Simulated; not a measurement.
## Geometry relaxation of AlIn2N3 (part 1 of 2)

System: AlIn2N3 (12 atoms in the cell).
Method: DFT PBEsol, scalar-relativistic, plane waves, PAW, no spin polarisation.

The structure derives from a Materials Project entry. It belongs to a series of runs on one base structure; here: relaxed at 4 GPa. Figures and captions count atoms from 1; the log counts them from 0 in places.

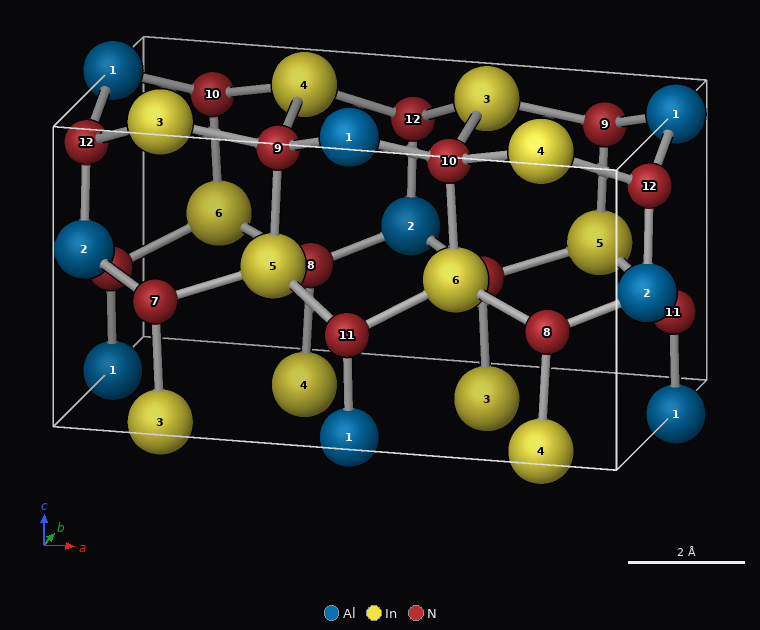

Fig. 1: The input geometry (ball-and-stick view of the cell 2 times as large as that of the calculation, set on its symmetry axes, seen slightly off an axis; atoms are numbered from 1 in the order of the input). Near neighbours in the crystal (not all of them lie inside the picture): Al has 4 N at 1.88 to 1.89 Å; In has 4 N at 2.14 to 2.15 Å; N has 1 Al at 1.88 Å and 3 In at 2.14 to 2.15 Å; N has 2 Al at 1.88 to 1.89 Å and 2 In at 2.14 Å.

### Results in brief

- outcome: converged
- space group (tolerance 0.01 Å): Cmc2₁ (36)
- electrons treated: 88
- free energy: −25427.2547 eV
- Fermi energy: 9.753 eV
- gap on the k-point mesh: 1.06 eV
- pressure: 4.00 GPa
- final volume: 158.69 Å³
- largest force (length of the vector) at the end: 0.004 eV/Å
- final cell: a = 5.831 Å, b = 5.831 Å, c = 5.398 Å, α = 90.00°, β = 90.00°, γ = 59.83°
- hardware: 2 threads of Arm Neoverse V2, 24 GiB of memory available, shared host
- wall time: 93 s (CPU time 3.1 min)
- peak memory: 0.64 GiB

### Input
```yaml
crystal:
  lattice:
    - [5.0525048915, -2.9074666832, 0.0]
    - [5.0525048915, 2.9074666832, 0.0]
    - [0.0, 0.0, 5.3997523353]
  atoms:
    - { symbol: Al, position: [0.3406433897, 0.6593566103, 0.9892801589] }
    - { symbol: Al, position: [0.6593566103, 0.3406433897, 0.4892801589] }
    - { symbol: In, position: [0.9883148475, 0.3356241583, 0.9872089307] }
    - { symbol: In, position: [0.6643758417, 0.0116851525, 0.9872089307] }
    - { symbol: In, position: [0.0116851525, 0.6643758417, 0.4872089307] }
    - { symbol: In, position: [0.3356241583, 0.9883148475, 0.4872089307] }
    - { symbol: "N", position: [0.9705544079, 0.3326952578, 0.3849338244] }
    - { symbol: "N", position: [0.6673047422, 0.0294455921, 0.3849338244] }
    - { symbol: "N", position: [0.0294455921, 0.6673047422, 0.8849338244] }
    - { symbol: "N", position: [0.3326952578, 0.9705544079, 0.8849338244] }
    - { symbol: "N", position: [0.3673125893, 0.6326874107, 0.338434331] }
    - { symbol: "N", position: [0.6326874107, 0.3673125893, 0.838434331] }
basis:
  ecutwfc: 420
kpoints:
  mp_grid: { grid: [6, 6, 6] }
hamiltonian:
  xc: pbesol
scf:
  occupations: { method: gaussian, width: 0.02 }
output:
  forces: true
  stress: true
  eigenvalues: true
relax:
  adjacent_minimum: "off"
  f_tol: 0.008
  max_steps: 50
  cell: { stress_tol: 0.08, p_target: 4.0 }
```

Launched with:
```bash
dft run input.yaml --threads 2 --pin off --max-ram 5120MiB --backend cpu --events-out ev --progress --plain --runs-dir out
```

### Output
```
Engine: dft, aarch64-unknown-linux-gnu
Pseudopotentials: kind: paw
Pseudopotential: Al, paw, valence charge 3, recommended cutoff 420 eV (normal), Al.paw
Pseudopotential: In, paw, valence charge 13, recommended cutoff 420 eV (normal), In.paw
Pseudopotential: N, paw, valence charge 5, recommended cutoff 420 eV (normal), N.paw
Functional definition: PBEsol
  exchange = pbesol_x
  correlation = pbesol_c
Crystal: 12 atoms, lattice volume = 158.645 Å³
Basis set: ecut = 420 eV, 3155 PW (Γ), exchange–correlation on 80×80×80 points (8 copies of the dense FFT grid, shifted against one another)
Bands: 56, of which v1, the nominal top of the filled ones, is band 44 counted from 1 (43 counted from 0)
Symmetry: 4 space group operations
Space group: Cmc21 (ITA 36), of the structure as read, at distance tolerance 5.4e-5 Å
k-points: 52 of 216 (time reversal used)
Non-local potential: Al, projectors of the file, l = 0: 2, l = 1: 2, l = 2: 1
Non-local potential: In, projectors of the file, l = 0: 2, l = 1: 2, l = 2: 2, l = 3: 2
Non-local potential: N, projectors of the file, l = 0: 2, l = 1: 2, l = 2: 1
PAW form: soft (Blöchl's): semilocal exchange-correlation on the pseudo side does not see the compensation charge
PAW frozen core: Al, regenerated for the run's functional, and the local potential with it (the file was generated under x = pbe(κ = 0.804, μ = 0.2195149727645171), c = pbe(β = 0.06672455060314922))
PAW frozen core: In, regenerated for the run's functional, and the local potential with it (the file was generated under x = pbe(κ = 0.804, μ = 0.2195149727645171), c = pbe(β = 0.06672455060314922))
PAW frozen core: N, regenerated for the run's functional, and the local potential with it (the file was generated under x = pbe(κ = 0.804, μ = 0.2195149727645171), c = pbe(β = 0.06672455060314922))
PAW one-centre angular grid: Al, 110 points (default); XC on 64 Gauss nodes
PAW one-centre angular grid: In, 590 points (default); XC on 64 Gauss nodes
PAW one-centre angular grid: N, 110 points (default); XC on 64 Gauss nodes
Initial density: superposition of atomic densities (neutral atoms: chi_scale 0, normalization atom), corrected by the library's trained network
Initial wavefunctions: pseudopotential atomic-orbital guess
Functional: x = pbesol(κ = 0.804, μ = 0.12345679012345678), c = pbesol(β = 0.046)
SCF iter   1: F=—  HF=-25427.336241 eV  |F-HF|=—  |Δ(HF+E_count)|=         —  Δρ=1.33e-2  dr2=3.06e-1  ethr=1.77e-3  ⟨swp⟩=6.8  Hψ=11809  notcnv=0  defer=45
preconditioner: auto → Resta (q_TF=auto, 2.473 Å⁻¹)  ε∞=4.5  [insulator: Δε(μ)=0.941 eV  Ē_g=14.746 eV  σ=0.020 eV  W_gap=1.00  n_scr=40 (ndim 8)  ℏωp=27.7 eV  f_vac=0.000  D(μ)=0.00/eV (n_scr^D=0)  ε∞_Penn≈4.5]
SCF iter   2: F=—  HF=-25427.265588 eV  |F-HF|=—  |Δ(HF+E_count)|=   7.07e-2  Δρ=4.80e-3  dr2=4.68e-2  ethr=3.47e-4  ⟨swp⟩=2.8  Hψ=4516  notcnv=0  defer=270
SCF iter   3: F=—  HF=-25427.253561 eV  |F-HF|=—  |Δ(HF+E_count)|=   1.20e-2  Δρ=8.25e-4  dr2=1.12e-3  ethr=5.32e-5  ⟨swp⟩=2.1  Hψ=3931  notcnv=0  defer=270
SCF iter   4: F=—  HF=-25427.253371 eV  |F-HF|=—  |Δ(HF+E_count)|=   1.90e-4  Δρ=1.04e-4  dr2=1.71e-5  ethr=1.27e-6  ⟨swp⟩=2.0  Hψ=3582  notcnv=0  defer=270
SCF iter   5: F=—  HF=-25427.253396 eV  |F-HF|=—  |Δ(HF+E_count)|=   2.43e-5  Δρ=3.31e-5  dr2=1.86e-6  ethr=1.94e-8  ⟨swp⟩=2.0  Hψ=4929  notcnv=0  defer=270
SCF iter   6: F=-25427.253397 eV  HF=-25427.253397 eV  |F-HF|=6.12e-9  |Δ(HF+E_count)|=   8.30e-7  Δρ=6.56e-6  dr2=6.32e-8  ethr=1.14e-10  ⟨swp⟩=10.2  Hψ=15209  notcnv=0
SCF 1 converged in 6 iterations: F = -25427.253397 eV  dr2 = 6.32e-8
  greatest PAW one-centre occupation: 0.984 electrons in one spin orbital (limit 2), on the In atom at site 2 (counted from 0), in its partial waves of l = 2
relax step   1: F+E_penalty+E_count = -25427.25339652 eV  Δ(F+E_penalty+E_count) = +0.000e0 eV  max|allowed force component| = 1.292e-2 eV/Å  Δτ_max = 0.0000 Å  P = +4.062 GPa  Ω = 158.645 Å³  (6 SCF iters, dr2 threshold 1.00e-7 eV, accepted)
Crystal: 12 atoms, lattice volume = 158.695 Å³
Initial density: handed on by an earlier stage of this run
Initial wavefunctions: those handed on with the density
iter 1 solved again at ethr=5.47e-8 eV; its pass at ethr=3.10e-3 eV (dr2=4.81e-5 eV) is discarded
SCF iter   1: F=—  HF=-25427.254624 eV  |F-HF|=—  |Δ(HF+E_count)|=         —  Δρ=2.25e-4  dr2=4.93e-5  ethr=5.47e-8  ⟨swp⟩=2.4  Hψ=11239  notcnv=0
preconditioner: auto → Resta (q_TF=auto, 2.473 Å⁻¹)  ε∞=4.5  [insulator: Δε(μ)=1.055 eV  Ē_g=14.780 eV  σ=0.020 eV  W_gap=1.00  n_scr=40 (ndim 8)  ℏωp=27.7 eV  f_vac=0.000  D(μ)=0.00/eV (n_scr^D=0)  ε∞_Penn≈4.5]
SCF iter   2: F=—  HF=-25427.254624 eV  |F-HF|=—  |Δ(HF+E_count)|=   5.58e-7  Δρ=1.08e-4  dr2=1.23e-5  ethr=5.47e-8  ⟨swp⟩=2.0  Hψ=5170  notcnv=0
SCF iter   3: F=—  HF=-25427.254617 eV  |F-HF|=—  |Δ(HF+E_count)|=   7.10e-6  Δρ=1.60e-5  dr2=3.85e-7  ethr=1.39e-8  ⟨swp⟩=3.0  Hψ=5457  notcnv=0
iter 4 did not close the SCF: its close was put off for the readings that it lacked (scf_convergence_deferred on its scf_iter line)
SCF iter   4: F=-25427.254617 eV  HF=-25427.254617 eV  |F-HF|=1.72e-9  |Δ(HF+E_count)|=   3.53e-8  Δρ=2.78e-6  dr2=1.13e-8  ethr=4.37e-10  ⟨swp⟩=2.3  Hψ=4137  notcnv=0
iter 5 did not close the SCF: its close was put off for the readings that it lacked (scf_convergence_deferred on its scf_iter line)
SCF iter   5: F=-25427.254617 eV  HF=-25427.254617 eV  |F-HF|=1.56e-10  |Δ(HF+E_count)|=   3.50e-9  Δρ=6.90e-7  dr2=6.23e-10  ethr=1.28e-11  ⟨swp⟩=2.3  Hψ=5258  notcnv=0
SCF iter   6: F=-25427.254617 eV  HF=-25427.254617 eV  |F-HF|=4.00e-11  |Δ(HF+E_count)|=  2.51e-10  Δρ=1.47e-7  dr2=3.92e-11  ethr=1.00e-12  ⟨swp⟩=3.6  Hψ=10223  notcnv=0
SCF 2 converged in 6 iterations: F = -25427.254617 eV  dr2 = 3.92e-11
  greatest PAW one-centre occupation: 0.984 electrons in one spin orbital (limit 2), on the In atom at site 5 (counted from 0), in its partial waves of l = 2
relax step   2: F+E_penalty+E_count = -25427.25461680 eV  Δ(F+E_penalty+E_count) = -1.220e-3 eV  max|allowed force component| = 9.627e-3 eV/Å  Δτ_max = 0.0017 Å  P = +3.997 GPa  Ω = 158.695 Å³  energy of the carried Pulay correction = -1.345e-4 eV  (6 SCF iters, dr2 threshold 2.07e-8 eV, accepted)
Crystal: 12 atoms, lattice volume = 158.693 Å³
iter 1 solved again at ethr=1.20e-8 eV; its pass at ethr=3.10e-3 eV (dr2=1.06e-5 eV) is discarded
SCF iter   1: F=—  HF=-25427.254575 eV  |F-HF|=—  |Δ(HF+E_count)|=         —  Δρ=1.08e-4  dr2=1.08e-5  ethr=1.20e-8  ⟨swp⟩=2.3  Hψ=11194  notcnv=0
preconditioner: auto → Resta (q_TF=auto, 2.473 Å⁻¹)  ε∞=4.5  [insulator: Δε(μ)=1.057 eV  Ē_g=14.780 eV  σ=0.020 eV  W_gap=1.00  n_scr=40 (ndim 8)  ℏωp=27.7 eV  f_vac=0.000  D(μ)=0.00/eV (n_scr^D=0)  ε∞_Penn≈4.5]
SCF iter   2: F=—  HF=-25427.254579 eV  |F-HF|=—  |Δ(HF+E_count)|=   4.77e-6  Δρ=4.92e-5  dr2=2.29e-6  ethr=1.20e-8  ⟨swp⟩=2.8  Hψ=5631  notcnv=0
SCF iter   3: F=—  HF=-25427.254591 eV  |F-HF|=—  |Δ(HF+E_count)|=   1.19e-5  Δρ=8.16e-6  dr2=1.00e-7  ethr=2.60e-9  ⟨swp⟩=2.9  Hψ=5753  notcnv=0
iter 4 did not close the SCF: its close was put off for the readings that it lacked (scf_convergence_deferred on its scf_iter line)
SCF iter   4: F=-25427.254591 eV  HF=-25427.254591 eV  |F-HF|=1.49e-10  |Δ(HF+E_count)|=   1.31e-8  Δρ=1.20e-6  dr2=2.20e-9  ethr=1.14e-10  ⟨swp⟩=2.3  Hψ=4237  notcnv=0
iter 5 did not close the SCF: its close was put off for the readings that it lacked (scf_convergence_deferred on its scf_iter line)
SCF iter   5: F=-25427.254591 eV  HF=-25427.254591 eV  |F-HF|=1.09e-11  |Δ(HF+E_count)|=  2.69e-10  Δρ=2.81e-7  dr2=1.14e-10  ethr=2.49e-12  ⟨swp⟩=2.1  Hψ=5080  notcnv=0
SCF iter   6: F=-25427.254591 eV  HF=-25427.254591 eV  |F-HF|=1.09e-11  |Δ(HF+E_count)|=  4.00e-11  Δρ=7.70e-8  dr2=8.67e-12  ethr=1.00e-12  ⟨swp⟩=2.9  Hψ=7561  notcnv=0
SCF 3 converged in 6 iterations: F = -25427.254591 eV  dr2 = 8.67e-12
relax step   3: F+E_penalty+E_count = -25427.25459127 eV  Δ(F+E_penalty+E_count) = +2.554e-5 eV  max|allowed force component| = 3.687e-3 eV/Å  Δτ_max = 0.0008 Å  P = +3.995 GPa  Ω = 158.693 Å³  energy of the carried Pulay correction = -1.296e-4 eV  (6 SCF iters, dr2 threshold 5.79e-9 eV, accepted)
Initial wavefunctions: pseudopotential atomic-orbital guess (no wavefunctions were taken with the density)
iter 1 solved again at ethr=5.29e-8 eV; its pass at ethr=3.10e-3 eV (dr2=4.66e-5 eV) is discarded
SCF iter   1: F=—  HF=-25427.254645 eV  |F-HF|=—  |Δ(HF+E_count)|=         —  Δρ=4.14e-6  dr2=6.66e-9  ethr=5.29e-8  ⟨swp⟩=3.9  Hψ=20701  notcnv=0
eigensolver tolerance schedule: the retry pair's looser diagonalisation over-reported the residual by 6993.78 of it (diagonalisation noise at 0.14 of the residual, at the tolerance the schedule requests for it); recorded, not acted on — ethr = c·dr2/N_el stays at c = 1.0e-1
SCF iter   2: F=—  HF=-25427.254667 eV  |F-HF|=—  |Δ(HF+E_count)|=   2.17e-5  Δρ=2.03e-6  dr2=1.53e-9  ethr=7.57e-12  ⟨swp⟩=3.0  Hψ=6778  notcnv=0
SCF iter   3: F=—  HF=-25427.254667 eV  |F-HF|=—  |Δ(HF+E_count)|=   2.38e-9  Δρ=1.34e-6  dr2=6.16e-10  ethr=1.74e-12  ⟨swp⟩=1.0  Hψ=2912  notcnv=0
iter 4 did not close the SCF: its close was put off for the readings that it lacked (scf_convergence_deferred on its scf_iter line)
SCF iter   4: F=-25427.254667 eV  HF=-25427.254667 eV  |F-HF|=1.09e-11  |Δ(HF+E_count)|=   1.93e-9  Δρ=5.70e-8  dr2=3.30e-12  ethr=1.00e-12  ⟨swp⟩=2.1  Hψ=3777  notcnv=0
iter 5 did not close the SCF: its close was put off for the readings that it lacked (scf_convergence_deferred on its scf_iter line)
SCF iter   5: F=-25427.254667 eV  HF=-25427.254667 eV  |F-HF|=7.28e-12  |Δ(HF+E_count)|=  7.28e-12  Δρ=1.42e-8  dr2=3.28e-13  ethr=1.00e-12  ⟨swp⟩=1.0  Hψ=2912  notcnv=0
iter 6 did not close the SCF: its close was put off for the readings that it lacked (scf_convergence_deferred on its scf_iter line)
SCF iter   6: F=-25427.254667 eV  HF=-25427.254667 eV  |F-HF|=7.28e-12  |Δ(HF+E_count)|=  1.09e-11  Δρ=3.97e-9  dr2=2.39e-14  ethr=1.00e-12  ⟨swp⟩=1.0  Hψ=2912  notcnv=0
iter 7 did not close the SCF: its close was put off for the readings that it lacked (scf_convergence_deferred on its scf_iter line)
SCF iter   7: F=-25427.254667 eV  HF=-25427.254667 eV  |F-HF|=7.28e-12  |Δ(HF+E_count)|=  7.28e-12  Δρ=1.47e-9  dr2=1.92e-15  ethr=1.00e-12  ⟨swp⟩=1.0  Hψ=2912  notcnv=0
SCF iter   8: F=-25427.254667 eV  HF=-25427.254667 eV  |F-HF|=1.09e-11  |Δ(HF+E_count)|=  7.28e-12  Δρ=4.14e-10  dr2=1.46e-16  ethr=1.00e-12  ⟨swp⟩=1.0  Hψ=6032  notcnv=0
SCF 4 converged in 8 iterations: F = -25427.254667 eV  dr2 = 1.46e-16
relax step   4: F+E_penalty+E_count = -25427.25466684 eV  Δ(F+E_penalty+E_count) = -7.558e-5 eV  max|allowed force component| = 3.685e-3 eV/Å  Δτ_max = 0.0000 Å  P = +3.996 GPa  Ω = 158.693 Å³  stress off target by 1.09e-2 GPa  SCF on the basis re-selected at this cell (its energy is not comparable with the rows above)  (8 SCF iters)
```

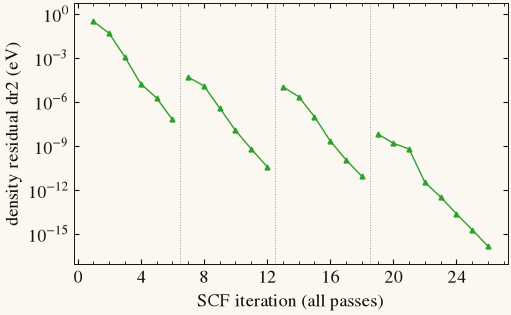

Fig. 2: Convergence of the self-consistent field: density residual dr2 against the SCF iteration. The dotted lines part the SCF passes of the relaxation: geometry steps, rejected trials and re-solves on a re-selected basis. The passes take 6, 6, 6 and 8 iterations.

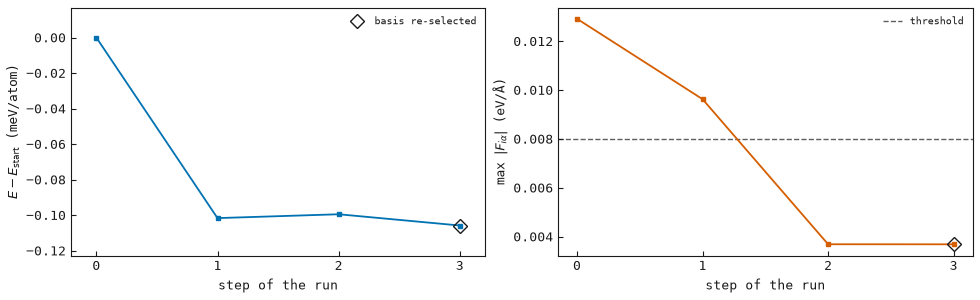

Fig. 3: Progress of the relaxation, step by step (the first geometry is step 0 here and step 1 in the log). Over 2 geometry steps the energy falls by 0.1 meV per atom. Largest force component: 0.013 eV/Å at the start, 0.0037 eV/Å at the end. Pressure: 4.06 GPa at the start and 4.00 GPa at the end. The atoms keep their places relative to the cell (all moves are under 0.005 Å). The space group stays Cmc2_1 (No. 36). A last SCF at the same geometry on a re-selected plane-wave basis shifts the energy by next to nothing (0.0 meV per atom).
